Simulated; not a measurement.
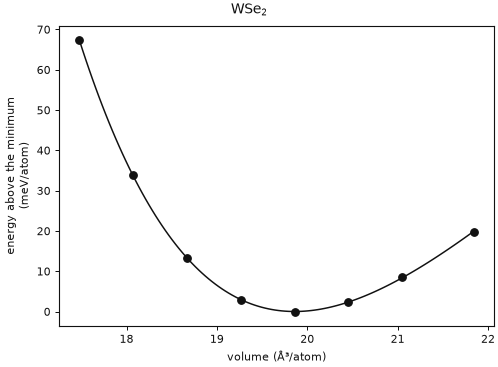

Computed with an electronic-structure code: third-order Birch-Murnaghan fit to density functional energies at scaled volumes of the given relaxed cell, shape and atoms relaxed at each volume (as far as symmetry leaves them free); energies count from the fitted minimum; plane waves with PAW datasets, Γ-centred k mesh. Level: PBE with D3(BJ), no spin polarisation.

wave cutoff 420 eV; k mesh 9×9×2; occupations Gaussian; smearing width 0.02 eV.

The given structure:
```
CELL_PARAMETERS angstrom
3.27889 0.00000 0.00000
-1.63945 2.83960 0.00000
0.00000 0.00000 12.79755
ATOMIC_POSITIONS crystal
W 0.66667 0.33333 0.25002
W 0.33333 0.66667 0.74998
Se 0.33333 0.66667 0.38163
Se 0.66667 0.33333 0.88160
Se 0.33333 0.66667 0.11840
Se 0.66667 0.33333 0.61837
```

**Figure.** Energy above the minimum against volume for WSe₂, space group P6_3/mmc (No. 194).

A third-order Birch–Murnaghan fit gives V0 = 19.86 Å³/atom, B0 = 47.3 GPa. The energy above the minimum is 67.4 meV/atom at volume 17.476 Å³/atom and 19.8 meV/atom at 21.845 Å³/atom; the lowest computed point is at volume 19.859 Å³/atom (−0.1 meV/atom), in a single well.

Note: a crossing between the sampled k points may be missed; odd k mesh can miss points on the zone edge; pressure derivative unusual.

Wall times with 6 atoms in the input, where recorded: PBE+D3(BJ) cell relaxation, 15 s; PBE+D3(BJ) fixed-volume relaxation (7 runs), 39 to 56 s each. They ran on one thread of Arm Neoverse V2. Launch command: `dft run input.yaml --threads 1 --pin off --max-ram 2560MiB --backend cpu --events-out ev --progress --plain --runs-dir out`. Each time covers all that its run computed. The hosts were shared, and the program was a development build.
